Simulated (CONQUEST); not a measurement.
**A series of single points on SbAs**

System: SbAs (R-3m, 12 atoms in the cell).
Method: Kohn-Sham DFT of a periodic cell, PBE, PseudoDojo NC PBE, no spin polarisation (CONQUEST 1.3).

The 7 runs differ only in the geometry, by an even scaling of the cell at fixed fractional positions. The structure derives from an entry of the Crystallography Open Database.

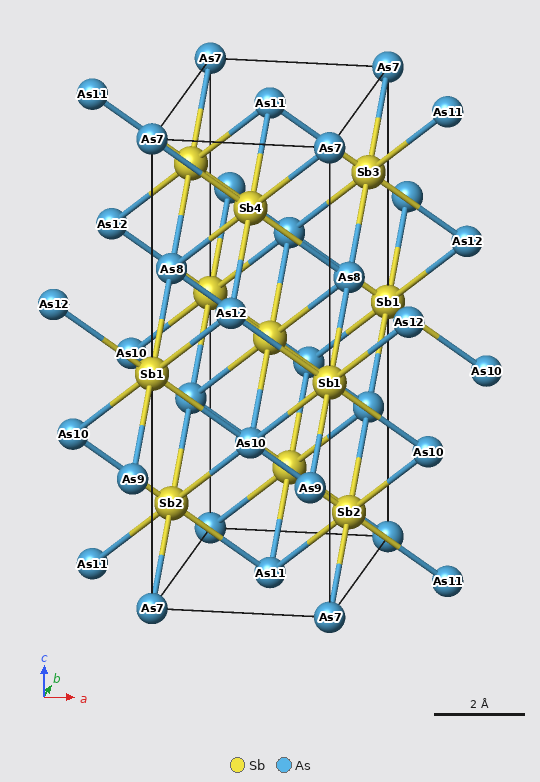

Figure 1. The structure of run 4 (ball-and-stick view of the cell of the calculation, seen slightly off an axis; bonded neighbours outside the cell are drawn too; atoms are numbered from 1 in the order of the input). An atom can appear more than once, as a periodic image.

## Input of run 4
```
IO.Title SbAs
IO.Coordinates coords.dat
IO.FractionalAtomicCoords T
IO.Iprint 2
IO.Iprint_init 1
General.NumberOfSpecies 2
General.PseudopotentialType hamann
AtomMove.TypeOfRun static
AtomMove.FullStress T
Grid.PointsAlongX 40
Grid.PointsAlongY 72
Grid.PointsAlongZ 108
DM.SolutionMethod diagon
Diag.MPMesh T
Diag.GammaCentred T
Diag.MPMeshX 7
Diag.MPMeshY 4
Diag.MPMeshZ 3
Diag.kT 0.00183747
minE.SCTolerance 1e-6
SC.MaxIters 100
IO.AtomChargeOutput T
%block ChemicalSpeciesLabel
1 121.750 Sb
2 74.920 As
%endblock
```

Command:
```bash
OMP_NUM_THREADS=1 Conquest
```

Lattice vectors (Å) and fractional positions of run 4:
```
   4.025500    0.000000    0.000000
   0.000000    6.972371    0.000000
   0.000000    0.000000   10.837000
Sb  0.000000  0.000000  0.500000
Sb  0.000000  0.333333  0.166667
Sb  0.000000  0.666667  0.833333
Sb  0.500000  0.166667  0.833333
Sb  0.500000  0.500000  0.500000
Sb  0.500000  0.833333  0.166667
As  0.000000  0.000000  0.000000
As  0.000000  0.333333  0.666667
As  0.000000  0.666667  0.333333
As  0.500000  0.166667  0.333333
As  0.500000  0.500000  0.000000
As  0.500000  0.833333  0.666667
```

Run 5 has the same physical settings and fractional positions; its lattice vectors (Å) are:
```
   4.052160    0.000000    0.000000
   0.000000    7.018547    0.000000
   0.000000    0.000000   10.908770
```

## Results, with one run withheld

| run | volume per atom (Å³) | free energy per atom, from the lowest run given (meV) | pressure (GPa) |
| --- | --- | --- | --- |
| 1 | 23.826 | 20.52 | 4.75 |
| 2 | 24.333 | 8.46 | 2.94 |
| 3 | 24.840 | 1.94 | 1.26 |
| 4 | 25.347 | 0.00 | 0.01 |
| 5 | 25.854 | ? | ? |
| 6 | 26.361 | 7.83 | −2.40 |
| 7 | 26.868 | 17.19 | −3.44 |

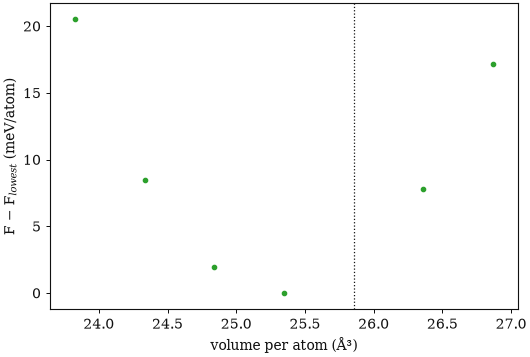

Figure 2. Free energy per atom of the runs given; the dotted line marks run 5.

Estimate the energy of run 5 from the others.

A cubic polynomial in V^(−2/3) (the Birch–Murnaghan form), fitted to the 6 runs given, misses them by at most 0.12 meV per atom. With x = V^(−2/3) − 0.11626 Å⁻², it reads F = −0.015138 + 543.14 x + 8.747e+05 x² + 2.5376e+06 x³ (meV per atom). At run 5 it gives 2.06 meV per atom, and the run itself gives 2.10. The slope of the fit gives a pressure −dF/dV of −1.29 GPa there, and the run prints −1.28 GPa. The fit has its minimum at 25.328 Å³ per atom, where V d²F/dV² gives 65.9 GPa. Cell shape and fractional positions are held, so this is the stiffness under even scaling; the relaxed bulk modulus wasn't computed.

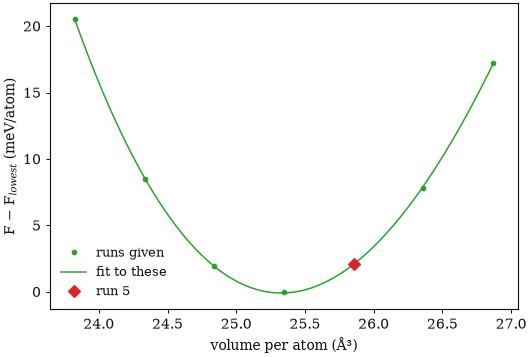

Figure 3. The fit and the withheld run.

## Some lines of the output (run 5)
```
[...]
          DFT Total Energy                 :     -1181.941840610754753 Ha
          Free Energy (E-TS)               :     -1181.978589909245329 Ha
          DFT Total Energy                 :     -1181.962682108659919 Ha
          Free Energy (E-TS)               :     -1181.974077507484481 Ha
          DFT Total Energy                 :     -1181.971133797405400 Ha
          Free Energy (E-TS)               :     -1181.973585314165575 Ha
          DFT Total Energy                 :     -1181.971800841124605 Ha
          Free Energy (E-TS)               :     -1181.973587686932206 Ha
          DFT Total Energy                 :     -1181.971803515205011 Ha
          Free Energy (E-TS)               :     -1181.973587323943320 Ha
          DFT Total Energy                 :     -1181.971802484257296 Ha
      | Free Energy as E-TS      =     -1181.973587323943320 Ha
      |* DFT total energy        =     -1181.971802484257296 Ha
    force: Average pressure:     -1.27745389 GPa
```

Notes: With a small basis of atomic orbitals these values can differ much from converged plane-wave results.

Time and hardware: 7 timed runs behind this (PBE equation of state) took 2 to 2.2 min of wall time each (median 2.1 min), on one thread of Intel Xeon Platinum 8488C (Sapphire Rapids). The hosts were shared with other jobs.
